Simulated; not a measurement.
**Band-structure calculation, with input and output: Cu3N (part 2 of 2)**

The same run, continued: Cu3N (4 atoms in the cell); DFT, PBE, PAW with the program's default frozen-core files, scalar-relativistic, no spin polarisation; cutoff 420 eV, 10×10×10 k-mesh, Fermi–Dirac smearing of 0.08 eV. The structure derives from an entry of the Crystallography Open Database. It belongs to a series of runs on one base structure; here: PAW files in place of LAPW.

Geometry of the input (Å; fractional positions):
```
3.8140  0.0000  0.0000
0.0000  3.8140  0.0000
0.0000  0.0000  3.8140
Cu 0.5000  0.0000  0.0000
Cu 0.0000  0.5000  0.0000
Cu 0.0000  0.0000  0.5000
N  0.0000  0.0000  0.0000
```

File dos.tsv, continued
```
-3.800000	4.370721e0	3.337363e1
-3.600000	1.008271e1	3.460640e1
-3.400000	1.870375e1	3.738110e1
-3.200000	1.343608e1	4.109369e1
-3.000000	1.058383e1	4.319710e1
-2.800000	1.194826e1	4.549012e1
-2.600000	1.692916e1	4.863339e1
-2.400000	1.713830e1	5.163067e1
-2.200000	1.097358e1	5.507063e1
-2.000000	8.547382e0	5.699993e1
-1.800000	1.812894e0	5.768829e1
-1.600000	3.017520e0	5.810908e1
-1.400000	5.060013e0	5.896787e1
-1.200000	5.345680e0	6.013624e1
-1.000000	2.788594e0	6.085636e1
-0.800000	2.063606e0	6.135118e1
-0.600000	1.337979e0	6.167615e1
-0.400000	8.055527e-1	6.189754e1
-0.200000	2.021477e-1	6.198992e1
0.000000	3.628430e-4	6.200000e1
0.200000	3.209514e-2	6.200169e1
0.400000	1.157527e-1	6.201551e1
0.600000	2.559404e-1	6.205005e1
0.800000	3.876862e-1	6.211762e1
1.000000	5.456177e-1	6.220646e1
1.200000	7.058585e-1	6.233443e1
1.400000	9.855289e-1	6.250072e1
1.600000	1.439403e0	6.273932e1
1.800000	1.656569e0	6.305058e1
2.000000	2.167330e0	6.343017e1
2.200000	2.034125e0	6.388599e1
2.400000	9.330940e-1	6.419256e1
2.600000	6.816184e-1	6.429516e1
2.800000	2.011039e0	6.456962e1
3.000000	2.603938e0	6.503529e1
3.200000	2.380383e0	6.557959e1
3.400000	1.529849e0	6.596349e1
3.600000	1.004591e0	6.619762e1
3.800000	9.839064e-1	6.639013e1
4.000000	1.030981e0	6.660128e1
4.200000	1.266835e0	6.679758e1
4.400000	1.931959e0	6.715851e1
4.600000	1.375496e0	6.749664e1
4.800000	1.206952e0	6.773589e1
5.000000	1.095689e0	6.795791e1
5.200000	1.341843e0	6.820368e1
5.400000	1.317155e0	6.847747e1
5.600000	1.165311e0	6.872419e1
5.800000	1.104820e0	6.895024e1
6.000000	1.062819e0	6.916243e1
6.200000	1.167806e0	6.939103e1
6.400000	1.105454e0	6.961140e1
6.600000	1.158028e0	6.984102e1
6.800000	1.947477e0	7.010133e1
7.000000	3.610524e0	7.069036e1
7.200000	2.361246e0	7.135898e1
7.400000	2.164360e0	7.170971e1
7.600000	2.669414e0	7.227240e1
7.800000	2.050954e0	7.271012e1
8.000000	1.457446e0	7.306723e1
```

File populations.tsv
```
# site	symbol	l	j	q
# orbitals = lowdin
# n_electrons = 62.000000
# spilling = 0.005296
0	Cu	0_3S	-	1.995992
0	Cu	0_4S	-	0.793421
0	Cu	1_3P	-	5.998638
0	Cu	2_3D	-	9.705261
1	Cu	0_3S	-	1.995992
1	Cu	0_4S	-	0.793421
1	Cu	1_3P	-	5.998638
1	Cu	2_3D	-	9.705261
2	Cu	0_3S	-	1.995992
2	Cu	0_4S	-	0.793421
2	Cu	1_3P	-	5.998638
2	Cu	2_3D	-	9.705261
3	N	0_2S	-	1.573565
3	N	1_2P	-	4.618147
```

File rho_z.tsv
```
# z_ang	rho[e/angstrom^3]
# format = dft-planar-average/11
# lattice	3.814000000	0.000000000	0.000000000
# lattice	0.000000000	3.814000000	0.000000000
# lattice	0.000000000	0.000000000	3.814000000
# sites	4
# site	29	1.907000000	0.000000000	0.000000000
# site	29	0.000000000	1.907000000	0.000000000
# site	29	0.000000000	0.000000000	1.907000000
# site	7	0.000000000	0.000000000	0.000000000
0.000000	3.977433e0
0.141259	3.419688e0
0.282519	2.253545e0
0.423778	1.258060e0
0.565037	6.765259e-1
0.706296	3.874321e-1
0.847556	2.517002e-1
0.988815	1.937122e-1
1.130074	1.831755e-1
1.271333	2.352280e-1
1.412593	3.993558e-1
1.553852	7.548007e-1
1.695111	1.304440e0
1.836370	1.779943e0
1.977630	1.779943e0
2.118889	1.304440e0
2.260148	7.548007e-1
2.401407	3.993558e-1
2.542667	2.352280e-1
2.683926	1.831755e-1
2.825185	1.937122e-1
2.966444	2.517002e-1
3.107704	3.874321e-1
3.248963	6.765259e-1
3.390222	1.258060e0
3.531481	2.253545e0
3.672741	3.419688e0
```

File v_z.tsv
```
# z_ang	v_es[eV]	v_tot[eV]
# format = dft-planar-average/11
# xc	pbe
# density_cutoff_ev	1680
# datasets	Cu=:simpson_from_first_knot:soft	N=:simpson_from_first_knot:soft
# lattice	3.814000000	0.000000000	0.000000000
# lattice	0.000000000	3.814000000	0.000000000
# lattice	0.000000000	0.000000000	3.814000000
# sites	4
# site	29	1.907000000	0.000000000	0.000000000
# site	29	0.000000000	1.907000000	0.000000000
# site	29	0.000000000	0.000000000	1.907000000
# site	7	0.000000000	0.000000000	0.000000000
0.000000	-7.193309e0	-2.175364e1
0.141259	-6.337915e0	-2.066586e1
0.282519	-3.868159e0	-1.756092e1
0.423778	-1.374483e-1	-1.288473e1
0.565037	4.155040e0	-7.487009e0
0.706296	7.952370e0	-2.531102e0
0.847556	1.040214e1	9.225023e-1
0.988815	1.143199e1	2.653417e0
1.130074	1.133521e1	2.994137e0
1.271333	1.045454e1	2.190003e0
1.412593	9.190427e0	7.571885e-1
1.553852	7.993084e0	-6.708460e-1
1.695111	7.141398e0	-1.750303e0
1.836370	6.714748e0	-2.311734e0
1.977630	6.714748e0	-2.311734e0
2.118889	7.141398e0	-1.750303e0
2.260148	7.993084e0	-6.708460e-1
2.401407	9.190427e0	7.571885e-1
2.542667	1.045454e1	2.190003e0
2.683926	1.133521e1	2.994137e0
2.825185	1.143199e1	2.653417e0
2.966444	1.040214e1	9.225023e-1
3.107704	7.952370e0	-2.531102e0
3.248963	4.155040e0	-7.487009e0
3.390222	-1.374483e-1	-1.288473e1
3.531481	-3.868159e0	-1.756092e1
3.672741	-6.337915e0	-2.066586e1
```

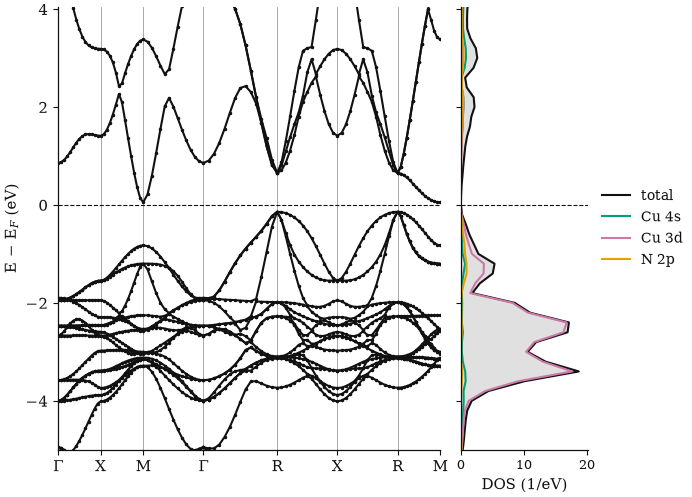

**Figure 1.** Band structure along Γ–X–M–Γ–R–X–R–M and density of states (projected on Löwdin-orthogonalised atomic shells), with energies from the Fermi level. There is a gap of 0.19 eV on this path, indirect, from R to M.

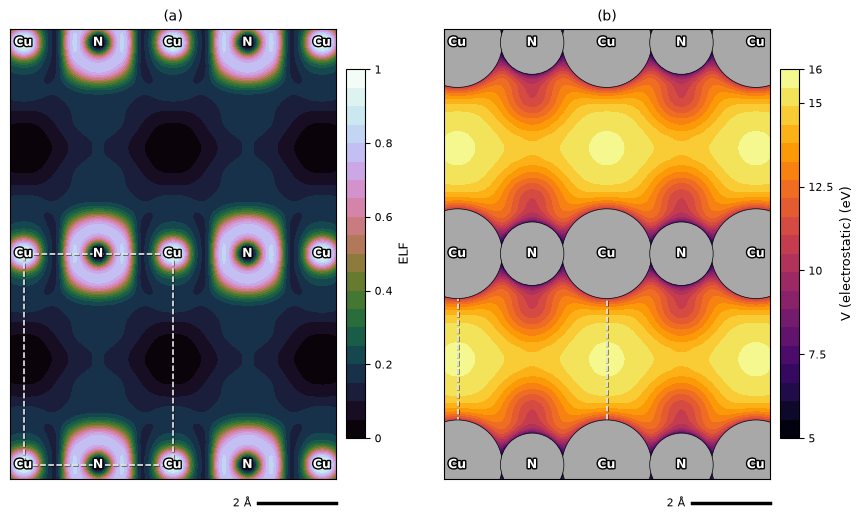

**Figure 2.** (a) electron localisation function; (b) electrostatic potential energy of an electron on the (011) plane of the conventional cell. Grey discs, where drawn, cover atomic cores. Atoms in the plane: Cu and N. Cu–N (1.91 Å): the ELF is about 0.30 at the midpoint. The strong features right at Cu lie inside the PAW spheres (semicore, d or f shells) and say nothing about bonding. Outside the cores the potential energy rises away from the atoms and is highest about 2.7 Å from the nearest atoms; outside the discs it spans about 10 eV, and its zero is arbitrary. The fields are those of the smooth PAW valence density.

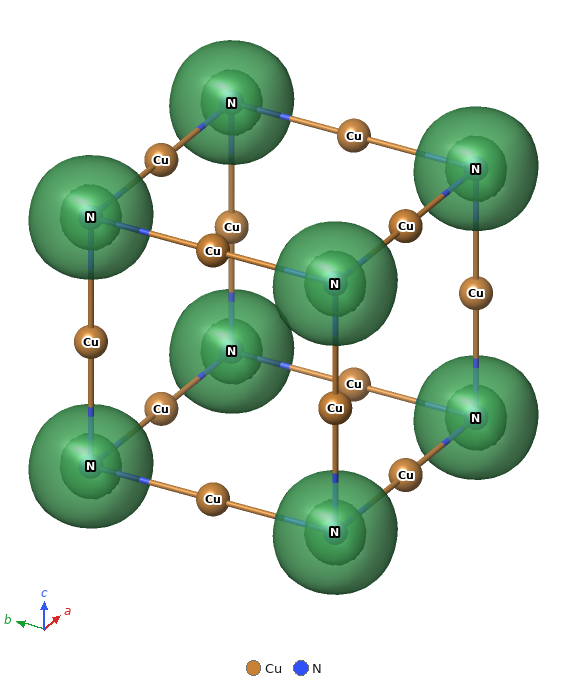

**Figure 3.** Isosurface of the electron localisation function at 0.65 (green), seen at an oblique angle. Core shells and regions of very low density are left out. Sticks mark near contacts. The outline is the cell set on symmetry axes. Profiles from the grid: Cu–N (1.91 Å): the ELF is about 0.30 at the midpoint.

Key numbers

| quantity | value |
| --- | --- |
| outcome | converged |
| space group (tolerance 0.01 Å) | Pm-3m (221) |
| electrons treated | 62 |
| free energy | −20258.3336 eV |
| Fermi energy | 11.313 eV |
| pressure | 1.20 GPa |
| field gradient V_zz (10²¹ V/m²) | Cu −4.39, Cu −4.39, Cu −4.39, N 0.0000 |
| electronic character | gap of 0.19 eV |
| largest force (length of the vector) | under 0.001 eV/Å |
| wall time | 32 s |
| peak memory | 0.46 GiB |
